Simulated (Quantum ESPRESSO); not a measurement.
# Al2Au (Fm-3m) in Quantum ESPRESSO: reference runs

Aim: a first look at Al2Au with PBEsol, on the cell as given and on a disturbed one.

All numbers are computed with Quantum ESPRESSO 7.5; they aren't measurements. Logs are shortened: lines on timing, memory, paths and dates and some standing lists are left out, and cuts for length are marked.

### Step 1. The crystal as given

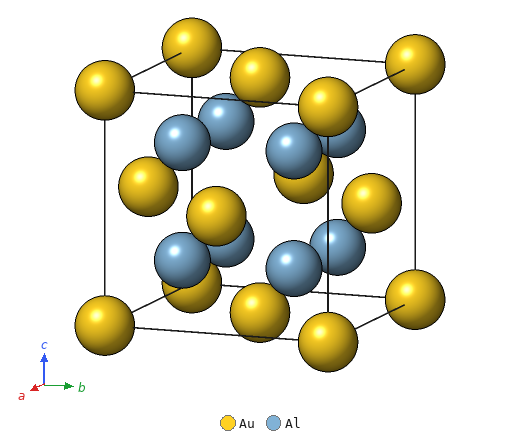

The structure, seen slightly off an axis (gold amber, aluminium light blue).

### Step 2. Single point, PBEsol

pw.in

```
&CONTROL
  calculation = 'scf'
  prefix = 'pwscf'
  outdir = './tmp'
  pseudo_dir = './pseudo'
  tprnfor = .true.
  tstress = .true.
  disk_io = 'low'
/
&SYSTEM
  ibrav = 0
  nat = 3
  ntyp = 2
  ecutwfc = 45
  ecutrho = 360
  nbnd = 15
  occupations = 'smearing'
  smearing = 'fd'
  degauss = 0.00367493
/
&ELECTRONS
  conv_thr = 6d-10
  electron_maxstep = 120
  mixing_beta = 0.5
/
ATOMIC_SPECIES
Au   196.9666 au_pbesol_v1.uspp.F.UPF
Al    26.9815 al_pbesol_v1.uspp.F.UPF
CELL_PARAMETERS angstrom
   0.0000000000    3.0000000000    3.0000000000
   3.0000000000    0.0000000000    3.0000000000
   3.0000000000    3.0000000000    0.0000000000
ATOMIC_POSITIONS crystal
Au     0.0000000000    0.0000000000    0.0000000000
Al     0.7500000000    0.7500000000    0.7500000000
Al     0.2500000000    0.2500000000    0.2500000000
K_POINTS automatic
8 8 8 0 0 0
```

pp_density.in

```
&INPUTPP
  prefix = 'pwscf'
  outdir = './tmp'
  filplot = 'density.dat'
  plot_num = 0
/
&PLOT
  nfile = 1
  filepp(1) = 'density.dat'
  iflag = 3
  output_format = 6
  fileout = 'density.cube'
/
```

pp_potential.in

```
&INPUTPP
  prefix = 'pwscf'
  outdir = './tmp'
  filplot = 'potential.dat'
  plot_num = 11
/
&PLOT
  nfile = 1
  filepp(1) = 'potential.dat'
  iflag = 3
  output_format = 6
  fileout = 'potential.cube'
/
```

Potentials or basis: GBRV 1.5 PBEsol.

Run with:

```console
> OMP_NUM_THREADS=1 mpirun -n 2 pw.x -nk 2 -in pw.in > pw.out
> OMP_NUM_THREADS=1 mpirun -n 1 pp.x -in pp_density.in > pp_density.out
> OMP_NUM_THREADS=1 mpirun -n 1 pp.x -in pp_potential.in > pp_potential.out
```

pw.out:

```text
This program is part of the open-source Quantum ESPRESSO suite
     for quantum simulation of materials; please cite
[... 13 lines left out ...]
     --------------------
     sticks:   dense  smooth     PW     G-vecs:    dense   smooth      PW
     Sum        1597     805    253                42087    14841    2565

     Using Slab Decomposition

     bravais-lattice index     =            0
     lattice parameter (alat)  =       8.0174  a.u.
     unit-cell volume          =     364.4101 (a.u.)^3
     number of atoms/cell      =            3
     number of atomic types    =            2
     number of electrons       =        17.00
     number of Kohn-Sham states=           15
     kinetic-energy cutoff     =      45.0000  Ry
     charge density cutoff     =     360.0000  Ry
     scf convergence threshold =      6.0E-10
     mixing beta               =       0.5000
     number of iterations used =            8  plain     mixing
     Exchange-correlation= SLA  PW   PSX  PSC
                           (   1   4  10   8   0   0   0)

     celldm(1)=   8.017429  celldm(2)=   0.000000  celldm(3)=   0.000000
     celldm(4)=   0.000000  celldm(5)=   0.000000  celldm(6)=   0.000000

     crystal axes: (cart. coord. in units of alat)
               a(1) = (   0.000000   0.707107   0.707107 )
               a(2) = (   0.707107   0.000000   0.707107 )
               a(3) = (   0.707107   0.707107   0.000000 )

     reciprocal axes: (cart. coord. in units 2 pi/alat)
               b(1) = ( -0.707107  0.707107  0.707107 )
               b(2) = (  0.707107 -0.707107  0.707107 )
               b(3) = (  0.707107  0.707107 -0.707107 )

     PseudoPot. # 1 for Au read from file:
     au_pbesol_v1.uspp.F.UPF
     Pseudo is Ultrasoft + core correction, Zval = 11.0
     Generated by new atomic code, or converted to UPF format
     Using radial grid of  985 points,  7 beta functions with:
                l(1) =   0
                l(2) =   0
                l(3) =   1
                l(4) =   1
                l(5) =   2
                l(6) =   2
                l(7) =   3
     Q(r) pseudized with  6 coefficients,  rinner =    1.900   1.900   1.900
                                                       1.900   1.900   1.900
                                                       1.900

     PseudoPot. # 2 for Al read from file:
     al_pbesol_v1.uspp.F.UPF
     Pseudo is Ultrasoft + core correction, Zval =  3.0
     Generated by new atomic code, or converted to UPF format
     Using radial grid of  893 points,  3 beta functions with:
                l(1) =   0
                l(2) =   1
                l(3) =   2
     Q(r) pseudized with  8 coefficients,  rinner =    0.900   0.900   0.900
                                                       0.900   0.900

     atomic species   valence    mass     pseudopotential
     Au               11.00   196.96660     Au( 1.00)
     Al                3.00    26.98150     Al( 1.00)

     48 Sym. Ops., with inversion, found

   Cartesian axes

     site n.     atom                  positions (alat units)
         1        Au     tau(   1) = (   0.0000000   0.0000000   0.0000000  )
         2        Al     tau(   2) = (   1.0606602   1.0606602   1.0606602  )
         3        Al     tau(   3) = (   0.3535534   0.3535534   0.3535534  )

     number of k points=    29  Fermi-Dirac smearing, width (Ry)=  0.0037
                       cart. coord. in units 2pi/alat
        k(    1) = (   0.0000000   0.0000000   0.0000000), wk =   0.0039062
        k(    2) = (   0.0883883   0.0883883  -0.0883883), wk =   0.0312500
        k(    3) = (   0.1767767   0.1767767  -0.1767767), wk =   0.0312500
        k(    4) = (   0.2651650   0.2651650  -0.2651650), wk =   0.0312500
        k(    5) = (  -0.3535534  -0.3535534   0.3535534), wk =   0.0156250
        k(    6) = (   0.1767767   0.0000000   0.0000000), wk =   0.0234375
[... 21 lines left out ...]
        k(   28) = (  -0.7071068   0.1767767  -0.0000000), wk =   0.0468750
        k(   29) = (  -0.7071068   0.3535534   0.0000000), wk =   0.0234375

     Dense  grid:    42087 G-vectors     FFT dimensions: (  50,  50,  50)

     Smooth grid:    14841 G-vectors     FFT dimensions: (  36,  36,  36)

     Initial potential from superposition of free atoms

     starting charge      16.9952, renormalised to      17.0000
     Starting wfcs are   17 randomized atomic wfcs

     Self-consistent Calculation

     iteration #  1     ecut=    45.00 Ry     beta= 0.50
     Davidson diagonalization with overlap
     ethr =  1.00E-02,  avg # of iterations =  4.1

     total energy              =    -128.00178651 Ry
     estimated scf accuracy    <       0.42834868 Ry

     iteration #  2     ecut=    45.00 Ry     beta= 0.50
     Davidson diagonalization with overlap
     ethr =  2.52E-03,  avg # of iterations =  2.0

     total energy              =    -128.14392229 Ry
     estimated scf accuracy    <       0.22261066 Ry

     iteration #  3     ecut=    45.00 Ry     beta= 0.50
     Davidson diagonalization with overlap
     ethr =  1.31E-03,  avg # of iterations =  1.0
[... 57 lines left out ...]
     total energy              =    -128.17756334 Ry
     estimated scf accuracy    <          6.4E-09 Ry

     iteration # 12     ecut=    45.00 Ry     beta= 0.50
     Davidson diagonalization with overlap
     ethr =  7.82E-12,  avg # of iterations =  2.0

     total energy              =    -128.17756334 Ry
     estimated scf accuracy    <          6.2E-10 Ry

     iteration # 13     ecut=    45.00 Ry     beta= 0.50
     Davidson diagonalization with overlap
     ethr =  3.66E-12,  avg # of iterations =  2.0

     End of self-consistent calculation

          k = 0.0000 0.0000 0.0000 (  1837 PWs)   bands (ev):

    -1.0322   2.9197   2.9197   2.9197   3.8822   3.8822  11.7466  12.4963
    12.4963  12.4963  13.4372  13.4372  13.4372  15.2466  15.2467

          k = 0.0884 0.0884-0.0884 (  1868 PWs)   bands (ev):

    -0.8278   2.8549   2.9703   2.9703   3.8721   3.8721  10.0931  11.7992
    11.7992  11.9979  14.1451  14.1451  14.7417  14.8695  14.8695

          k = 0.1768 0.1768-0.1768 (  1880 PWs)   bands (ev):

    -0.2437   2.7297   3.0774   3.0774   3.8783   3.8783   7.5114  10.8866
    10.8866  12.2968  13.8686  13.8686  14.0571  15.8483  15.9704

          k = 0.2652 0.2652-0.2652 (  1868 PWs)   bands (ev):

     0.5640   2.7406   3.1482   3.1482   3.9476   3.9476   5.3197  10.1750
    10.1750  12.5876  13.4188  13.4703  13.4703  17.3922  17.5526

          k =-0.3536-0.3536 0.3536 (  1850 PWs)   bands (ev):

     1.0205   3.0581   3.1640   3.1640   3.9996   3.9996   4.0739   9.8989
     9.8989  12.7705  13.1077  13.3414  13.3414  18.3745  18.3745

          k = 0.1768 0.0000 0.0000 (  1856 PWs)   bands (ev):

    -0.7581   2.8086   3.0037   3.0037   3.8050   3.9242  10.8351  10.8351
    11.1065  11.4066  13.7105  14.2925  15.3667  15.3667  15.5686

          k = 0.2652 0.0884-0.0884 (  1866 PWs)   bands (ev):

    -0.2932   2.6847   3.1091   3.1119   3.7510   3.9617   8.3682  10.0036
    10.4340  11.9597  13.4514  14.4703  15.1342  15.3149  16.7364

          k = 0.3536 0.1768-0.1768 (  1872 PWs)   bands (ev):

     0.4762   2.6101   3.1884   3.2055   3.8238   4.0088   6.0516   9.4751
     9.5621  12.0016  14.4055  14.4158  14.6409  14.8904  18.2781

          k =-0.2652-0.4419 0.4419 (  1857 PWs)   bands (ev):

     1.1482   2.7815   3.2412   3.2451   4.0090   4.0301   4.3563   8.8625
     9.4123  12.0370  13.9224  14.0736  14.7453  16.6715  18.5633

          k =-0.1768-0.3536 0.3536 (  1854 PWs)   bands (ev):

     0.9804   2.7143   3.2114   3.2378   3.8997   4.0082   4.8778   8.5918
     9.9128  12.2994  13.6804  13.7082  15.1407  17.1355  17.1642

          k =-0.0884-0.2652 0.2652 (  1867 PWs)   bands (ev):

     0.1926   2.6421   3.1453   3.1717   3.7949   3.9828   6.8032   8.8097
    10.8812  12.8426  13.3671  13.6464  15.4199  15.5302  15.8259

          k = 0.0000-0.1768 0.1768 (  1867 PWs)   bands (ev):

    -0.4934   2.7546   3.0457   3.0560   3.8068   3.9212   9.0846   9.5163
    11.9737  12.7227  13.5937  13.7371  14.5274  14.6860  15.8488

          k = 0.3536 0.0000 0.0000 (  1876 PWs)   bands (ev):

     0.0502   2.5548   3.2426   3.2426   3.6121   4.0276   8.5551   9.1294
     9.1294  11.0314  12.3682  16.0995  16.4325  16.4325  17.9685

          k = 0.4419 0.0884-0.0884 (  1865 PWs)   bands (ev):

     0.7384   2.4437   3.2873   3.3765   3.6747   4.0739   6.6745   8.3032
     8.5664  11.3345  12.6205  15.8870  16.3666  16.7227  18.7211

          k =-0.1768-0.5303 0.5303 (  1857 PWs)   bands (ev):

     1.5231   2.4901   3.1883   3.4416   4.0211   4.0427   4.9642   7.3894
     8.5027  11.4820  14.1034  15.1391  15.8305  17.1109  18.9671

          k =-0.0884-0.4419 0.4419 (  1848 PWs)   bands (ev):

     1.6280   2.6267   3.2621   3.4411   3.8147   3.8895   5.0385   6.7544
     9.0061  11.7084  14.6215  15.2298  15.8310  17.4622  17.5417

          k = 0.0000-0.3536 0.3536 (  1863 PWs)   bands (ev):

     0.9391   2.5572   3.2015   3.3424   3.7695   4.0010   6.2321   6.8985
     9.9257  12.1629  14.2069  14.6803  15.4714  16.1148  17.6331

          k = 0.5303-0.0000 0.0000 (  1852 PWs)   bands (ev):

     1.3225   2.3189   3.4097   3.5606   3.5606   4.1345   6.0278   7.8942
     7.8942  10.8414  11.7563  17.3208  17.8126  17.8126  18.3144

          k =-0.0884-0.6187 0.6187 (  1845 PWs)   bands (ev):

     2.0729   2.3030   3.1571   3.6527   3.9577   4.1175   4.8956   7.0365
     7.7258  11.1167  12.2503  16.4658  17.8485  18.9893  19.2259

          k = 0.0000-0.5303 0.5303 (  1850 PWs)   bands (ev):

     2.1357   2.7361   2.9348   3.6230   3.9466   3.9748   4.9109   6.1227
     8.1592  11.3514  13.8943  15.5732  17.2019  17.6997  18.5032

          k =-0.7071 0.0000 0.0000 (  1868 PWs)   bands (ev):

     2.2257   2.4255   3.2993   3.7327   3.7327   4.1799   4.5100   7.4103
     7.4103  10.7870  11.5879  17.2309  19.2823  19.2823  19.8288

          k = 0.3536 0.1768 0.0000 (  1866 PWs)   bands (ev):

     0.2826   2.5632   3.1920   3.2529   3.7132   4.0201   7.3671   8.1635
     9.9217  12.2981  13.2033  14.3616  15.3172  16.7531  16.9252

          k =-0.2652-0.4419 0.6187 (  1857 PWs)   bands (ev):

     1.0930   2.5280   3.2056   3.3706   3.8478   4.0143   5.5975   7.5530
     9.0939  12.4941  13.5036  14.5770  15.8256  16.5498  18.0355

          k =-0.1768-0.3536 0.5303 (  1848 PWs)   bands (ev):

     1.5530   2.6603   3.2681   3.3983   3.8115   4.0694   4.6034   7.4635
     8.7040  12.4484  13.3933  15.4478  16.0125  16.9456  17.1252

          k =-0.1768-0.5303 0.7071 (  1851 PWs)   bands (ev):

     1.4881   2.3666   3.1969   3.5596   3.8440   4.0575   5.7197   7.1265
     8.0269  11.8700  12.6891  15.1944  17.5938  17.9536  18.2690

          k =-0.0884-0.4419 0.6187 (  1852 PWs)   bands (ev):

     2.1036   2.5020   3.1011   3.6255   3.7395   4.1580   5.0252   6.3213
     7.8049  12.2677  14.0693  14.5198  16.5508  17.8109  18.8974

          k = 0.0000-0.3536 0.5303 (  1848 PWs)   bands (ev):

     1.8517   2.5143   3.2219   3.5666   3.6833   3.9848   5.6791   5.9196
     8.2846  12.6472  13.8291  14.9849  16.1540  16.9819  18.9397

          k =-0.7071 0.1768-0.0000 (  1842 PWs)   bands (ev):

     2.2870   2.6419   2.8651   3.7329   3.9461   4.3591   4.4156   6.7002
     7.3579  11.7390  12.5194  15.8333  17.6673  18.9238  19.8036

          k =-0.7071 0.3536 0.0000 (  1856 PWs)   bands (ev):

     2.4882   2.4882   3.1919   3.2787   3.7331   4.3224   5.4991   5.4991
     7.3195  13.6584  13.6584  14.7488  14.7999  18.7280  20.6696

     the Fermi energy is     9.5367 ev

!    total energy              =    -128.17756334 Ry
     estimated scf accuracy    <          3.7E-11 Ry
     smearing contrib. (-TS)   =      -0.00062749 Ry
     internal energy E=F+TS    =    -128.17693584 Ry

     The total energy is F=E-TS. E is the sum of the following terms:
     one-electron contribution =      -9.12361490 Ry
     hartree contribution      =      18.65258208 Ry
     xc contribution           =     -70.43278883 Ry
     ewald contribution        =     -67.27311419 Ry

     convergence has been achieved in  13 iterations

     Forces acting on atoms (cartesian axes, Ry/au):

     atom    1 type  1   force =     0.00000000   -0.00000000   -0.00000000
     atom    2 type  2   force =     0.00000000    0.00000000   -0.00000000
     atom    3 type  2   force =    -0.00000000    0.00000000    0.00000000

     Total force =     0.000000     Total SCF correction =     0.000000

     Computing stress (Cartesian axis) and pressure

          total   stress  (Ry/bohr**3)                   (kbar)     P=       -1.45
  -0.00000985   0.00000000   0.00000000           -1.45        0.00        0.00
   0.00000000  -0.00000985   0.00000000            0.00       -1.45        0.00
   0.00000000   0.00000000  -0.00000985            0.00        0.00       -1.45

=------------------------------------------------------------------------------=
   JOB DONE.
=------------------------------------------------------------------------------=
```

Wall time 18 s (2 MPI ranks of Intel Xeon 6975P-C (Granite Rapids), shared host); peak memory 0.4 GiB.

What came out:

```yaml
Free_energy: -1743.9446 eV
Pressure: -0.1 GPa
Band_gap_on_the_k_mesh: none (metal or under the smearing width)
```

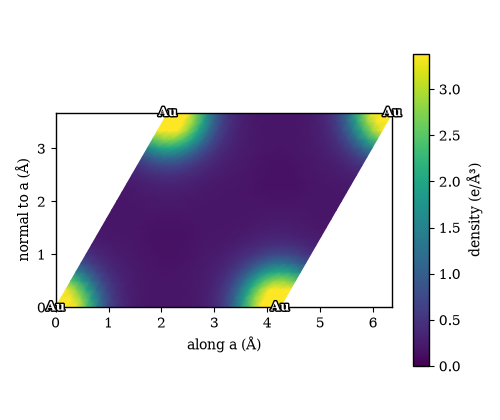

Electron density as the program wrote it (valence pseudo-density) in the ac plane at y = 0.000 (fractional), which holds Au.

[end of part 1 of 2]
